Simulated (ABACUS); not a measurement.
**A series of single points on Ta**

System: Ta (Fm-3m, 1 atom in the cell).
Method: Kohn-Sham DFT of a periodic cell, PBE, PseudoDojo NC SR 0.4.1 PBE standard, no spin polarisation (ABACUS 3.10.1).

The 7 runs differ only in the geometry, by an even scaling of the cell at fixed fractional positions. The structure derives from an entry of the Crystallography Open Database.

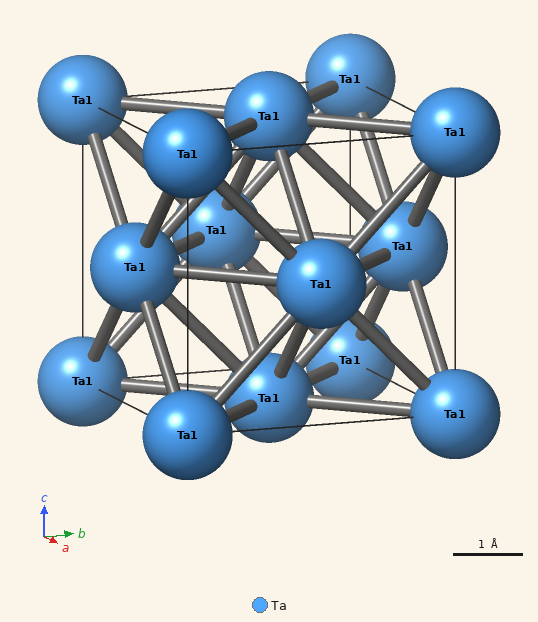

Figure 1. The structure of run 4 (ball-and-stick view of the cell 4 times as large as that of the calculation, set on its symmetry axes, seen slightly off an axis; atoms are numbered from 1 in the order of the input).

## The input of run 4
```
INPUT_PARAMETERS
suffix              Ta
calculation         scf
basis_type          pw
pseudo_dir          ./
symmetry            1
dft_functional      pbe
ecutwfc             58
pseudo_rcut         10
nspin               1
nbands              11
ks_solver           dav
smearing_method     fd
smearing_sigma      0.00367493
scf_thr             1e-08
scf_nmax            100
mixing_type         broyden
mixing_beta         0.7
cal_force           1
cal_stress          1
kpar                4
```

## File STRU of run 4
```
ATOMIC_SPECIES
Ta 180.9479 Ta.upf

LATTICE_CONSTANT
1.8897261246

LATTICE_VECTORS
0.0000000000 2.1100000000 2.1100000000
2.1100000000 0.0000000000 2.1100000000
2.1100000000 2.1100000000 0.0000000000

ATOMIC_POSITIONS
Direct

Ta
0.0
1
0.0000000000 0.0000000000 0.0000000000 1 1 1
```

## File KPT of run 4
```
K_POINTS
0
Gamma
11 11 11 0 0 0
```

Command:
```bash
OMP_NUM_THREADS=1 mpirun -np 4 abacus > log
```

Run 6 differs from it as follows:
```diff
-0.0000000000 2.1100000000 2.1100000000
-2.1100000000 0.0000000000 2.1100000000
-2.1100000000 2.1100000000 0.0000000000
+0.0000000000 2.1377663421 2.1377663421
+2.1377663421 0.0000000000 2.1377663421
+2.1377663421 2.1377663421 0.0000000000
```

## Results, with one run withheld

```csv
run,volume per atom (Å³),"free energy per atom, from the lowest run given (meV)",pressure (GPa)
1,17.661,49.88,13.96
2,18.036,22.78,9.16
3,18.412,6.45,4.76
4,18.788,0.00,0.74
5,19.164,2.59,−2.94
6,19.539,?,?
7,19.915,31.82,−9.37
```

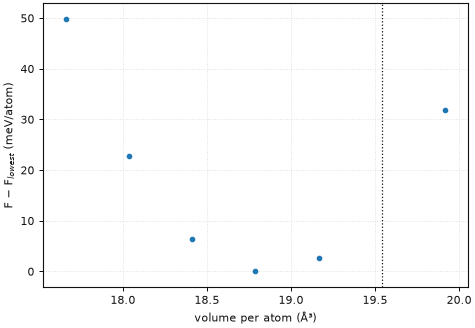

Figure 2. Free energy per atom of the runs given; the dotted line marks run 6.

Estimate the energy of run 6 from the others.

A cubic polynomial in V^(−2/3) (the Birch–Murnaghan form), fitted to the 6 runs given, misses them by at most 0.01 meV per atom. With x = V^(−2/3) − 0.14225 Å⁻², it reads F = 1.4254 + 2841.7 x + 1.2545e+06 x² − 2.1902e+06 x³ (meV per atom). At run 6 it gives 13.42 meV per atom, and the run itself gives 13.43. The slope of the fit gives a pressure −dF/dV of −6.28 GPa there, and the run prints −6.31 GPa. The fit has its minimum at 18.863 Å³ per atom, where V d²F/dV² gives 190 GPa: the bulk modulus at this level, since symmetry fixes the shape and the positions.

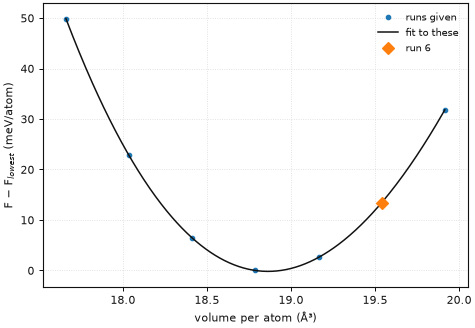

Figure 3. The fit and the withheld run.

## Some lines of the output (run 6)
```
[...]
                          Volume (Bohr^3) = 131.858
                             Volume (A^3) = 19.5394
 E_Fermi        1.2833621477         17.4610378066
 E_Fermi        1.2625149009         17.1773964628
 E_Fermi        1.2621750690         17.1727728120
 E_Fermi        1.2618960654         17.1689767728
 E_Fermi        1.2619431091         17.1696168358
 E_KS(sigma->0) -130.1882397269      -1771.3018728755
 E_Fermi        1.2619494579         17.1697032161
 final etot is -1771.3077252 eV
 EFERMI = 17.169703216 eV
 TOTAL-PRESSURE: -63.078372 KBAR
 !FINAL_ETOT_IS -1771.3077252254856830 eV
```

Notes: Spin–orbit coupling is left out, which matters for Ta.

Run times: 7 timed runs behind this (PBE equation of state) took 1.4 to 2.3 s of wall time each (median 1.6 s), on 4 MPI ranks of Intel Xeon 6975P-C (Granite Rapids). The hosts were shared, so the times are rough.
